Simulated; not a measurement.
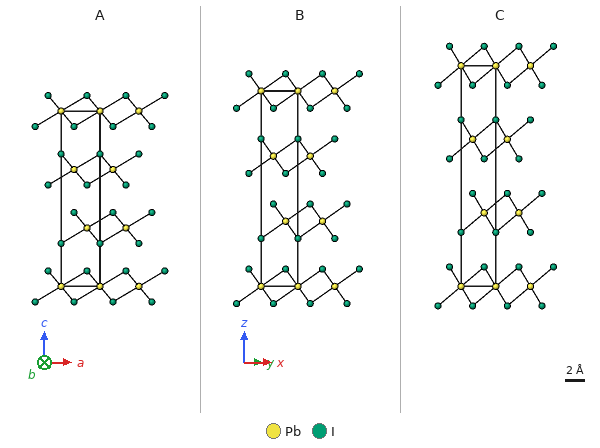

Solid PbI2 (R-3m): the ratio of the cell's length along z to its lengths across, counted as 1 for the reference, is changed at fixed volume (a c/a path), with the atoms kept at their fractional coordinates. x, y and z are the Cartesian axes of the input. The picture is a ball-and-stick view of the conventional cell (3 times the calculation's cell), repeated 2 × 2 × 1 with one cell outlined, seen along the b axis. Lengths and directions refer to the drawn axes.

All numbers below come from an electronic-structure code, DFT PBEsol, scalar-relativistic, plane waves, PAW. Set-up: plane-wave cutoff 420 eV; k-point mesh 9 × 9 × 9; occupations gaussian; smearing width 0.05 eV; no spin polarisation. Energies (free energies at the smearing named) are counted from the cell as listed in its source, which wasn't relaxed.

### Rank the frames from lowest to highest energy.

Lowest first: B (the relative ratio 1.00, 0.0 meV/atom), A (the relative ratio 0.85, 26.1 meV/atom), C (the relative ratio 1.20, 33.9 meV/atom). Over the whole scan: the lowest computed point lies at the relative ratio 1.00 (0.0 meV/atom). At the ends of the scan the energy is 26.1 meV/atom (0.85) and 33.9 meV/atom (1.20). The distortion keeps the space group R-3m. At the relative ratio 1.20 the cell of the drawing goes a 4.557 → 4.288 Å, b 4.557 → 4.288 Å, c 20.937 → 23.643 Å.

Cost: 5 of the runs behind this (PBEsol single point; inputs of 3 atoms) needed 14 to 16 s of wall time each (median 15 s), on one thread (processor not recorded). Launch command: `dft run input.yaml --threads 1 --pin off --max-ram 1228MiB --backend cpu --events-out ev --progress --plain --runs-dir out`. The program was a development build.
